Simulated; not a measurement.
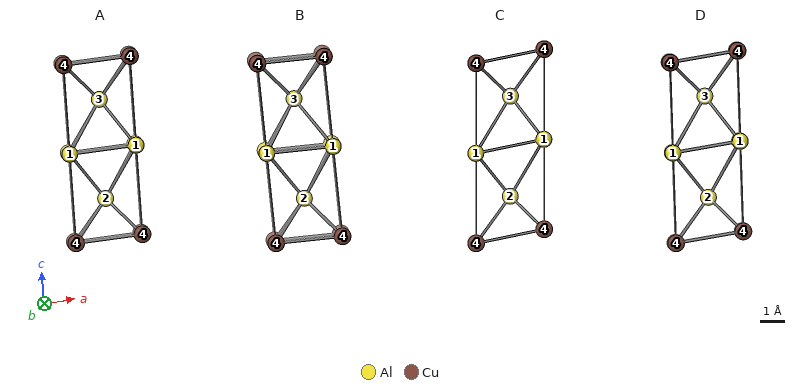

4 geometries from one relaxation of a crystal of Al3Cu (set up in P1), in shuffled order. Style: ball-and-stick. Shown: the cell of the calculation, along the b axis.

Case: cell sheared at random, sigma 0.06, atoms nudged by 0.01 Å; relaxed back.

Computed with DFT r2SCAN, scalar-relativistic, plane waves, PAW. (plane-wave cutoff 500 eV; k-point mesh 12 × 12 × 6; occupations gaussian; smearing width 0.15 eV; no spin polarisation; cell and atoms relaxed; force threshold 0.01 eV/Å; at most 80 steps)

Q: Order the frames from highest to lowest energy.

A: C, D, A, B. They are steps 0, 1, 2, 7, at +162 meV per atom, +75.5 meV per atom, +18.5 meV per atom relative to the last. The atom that moves furthest relative to the cell is Al3 (0.020 Å roughly along [−1 2 0]). Largest moves by element: Al 0.020 Å, Cu 0.010 Å. The volume changes by +1.5 %, with a 2.911 → 2.796 Å (−3.9 %), b 2.680 → 2.760 Å (+3.0 %), c 7.570 → 7.572 Å (0.0 %), α 95.3° → 90.0°, β 78.6° → 90.0°, γ 87.9° → 90.0°. Near-neighbour distances that change, for instance: Al1–Al3 2.522 → 2.874 Å, Al1–Al2 2.554 → 2.874 Å, Al2–Cu4 2.276 → 2.588 Å, Al1–Al3 (another image) 3.180 → 2.876 Å. Within 0.06 Å the space group is P-1 at the start and P4/mmm at the end; at a tighter tolerance it can be lower. Over 6 accepted moves (7 points after the start) the energy falls by 162 meV per atom. Largest force component: 0.5 eV/Å at the start, 0.00079 eV/Å at the end. The pressure goes from 8.41 to 0.01 GPa. At 1 point the geometry stayed and the basis and grid were re-selected for the new cell (energy shift of 0.3 meV per atom at most each time). The run took 14 min on 2 threads of Intel(R) Xeon(R) Processor @ 2.50GHz (Skylake/Cascade Lake), with other jobs on the host, peak memory 1 GiB.
